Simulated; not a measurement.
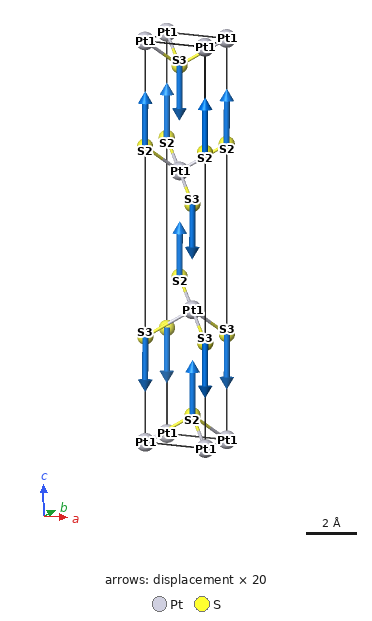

A relaxation of a crystal of PtS₂ (a generated structure, set up in C2/m) (coarse preliminary run). The starting structure is drawn; blue arrows show the displacements (the part carried along by the change of the cell is left out), magnified 20 times.

A ball-and-stick model of the conventional cell (3 times the calculation's cell), seen slightly off an axis. Lengths and directions refer to the drawn axes.

Case: Ni → Pt, O → S on all its sites, cell and atoms relaxed.

All numbers below come from DFT PBE+D3(BJ), scalar-relativistic, plane waves, PAW.

The input:
```yaml
crystal:
  lattice:
    - [2.9536365448, -1.7053035205, -0.0004650247]
    - [2.9536365448, 1.7053035205, -0.0004650247]
    - [-1.948341937, 0.0, 5.432284232]
  atoms:
    - { symbol: Pt, position: [0.0, 0.0, 0.0] }
    - { symbol: S, position: [0.7359720342, 0.7359720342, 0.2101184395] }
    - { symbol: S, position: [0.2640279658, 0.2640279658, 0.7898815605] }
basis:
  ecutwfc: 420
kpoints:
  mp_grid: { grid: [8, 8, 4] }
hamiltonian:
  xc: pbe
  dispersion: d3bj
scf:
  occupations: { method: gaussian, width: 0.1 }
output:
  forces: true
  stress: true
  eigenvalues: true
relax:
  adjacent_minimum: "off"
  f_tol: 0.05
  max_steps: 60
  cell: { stress_tol: 0.5 }
```

Command:
```bash
dft run input.yaml --threads 1 --pin off --max-ram 1331MiB --backend cpu --events-out ev --progress --plain --runs-dir out
```

> What happened in the run?

The energy falls by 0.577 eV per cell of the calculation in 3 accepted moves (4 points after the start). Largest force component: 2.8 eV/Å at the start, 0.0016 eV/Å at the end. The pressure goes from 23.66 to −0.06 GPa. The SCF was repeated once at an unchanged geometry on a basis and grid sized afresh for the cell, which shifted the energy by 0.7 meV per cell of the calculation at most. The largest moves relative to the cell, 0.11 Å, are those of S2 and S3. S3 goes along −c. Pt stays in place. The volume changes by +6.2 %, with a = b 3.411 → 3.545 Å (+3.9 %), c 16.296 → 16.019 Å (−1.7 %). Among the contacts that change: Pt1–S2 2.276 → 2.390 Å. The space group stays C2/m (No. 12). The run took about 26 core-seconds on a shared host.
